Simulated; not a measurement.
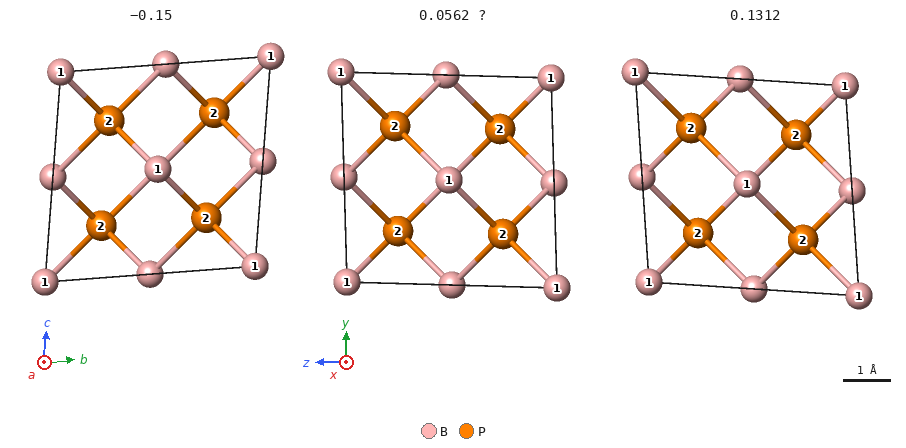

Energy scan for a crystal of BP (F-43m), in which the cell is strained in shear in the yz plane, with the atoms kept at their fractional coordinates. x, y and z are the Cartesian axes of the input. Style: ball-and-stick. Shown: the conventional cell (4 times the calculation's cell), along the a axis. Lengths and directions refer to the drawn axes.

Theory: DFT PBE, scalar-relativistic, plane waves, PAW. Set-up: plane-wave cutoff 420 eV; k-point mesh 10 × 10 × 10; occupations gaussian; smearing width 0.05 eV; no spin polarisation. Energies (free energies at the smearing named) are counted from the relaxed crystal.

```csv
engineering shear strain,E − E(ref) (meV/atom)
−0.1500,170.6
−0.0750,42.0
0.0000,0.0
0.0187,2.6
0.0375,10.5
0.0562,?
0.0937,65.8
0.1125,95.2
0.1312,130.0
```

> One row is withheld. What is its energy?

A straight line between the two neighbours gives 28.9 meV/atom. A cubic through the four nearest rows (0.0187, 0.0375, 0.0937, 0.1125) gives, with Lagrange weights, (−0.2985)(2.6) + (0.9991)(10.5) + (0.4982)(65.8) + (−0.1988)(95.2) = 23.6 meV/atom. The calculation gives 23.6 meV/atom, so the cubic is right to the digits shown and the straight line 5.3 meV/atom too high, as the curve bends upwards here.

The whole profile:

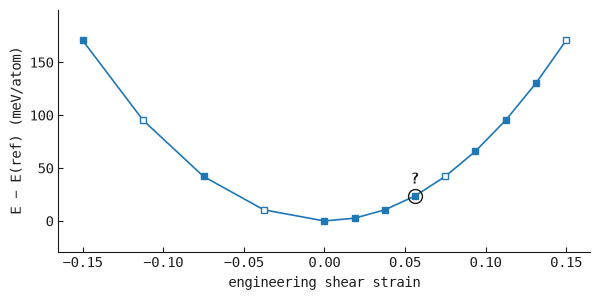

Cost: 9 of the runs behind this (PBE single point; inputs of 2 atoms) took 1.1 to 4.7 s of wall time each (median 3.3 s), on one thread of Arm Neoverse V2. Launch command: `dft run input.yaml --threads 1 --pin off --max-ram 2560MiB --backend cpu --events-out ev --progress --plain --runs-dir out`. The hosts were shared, so the times are rough. The program was a development build.
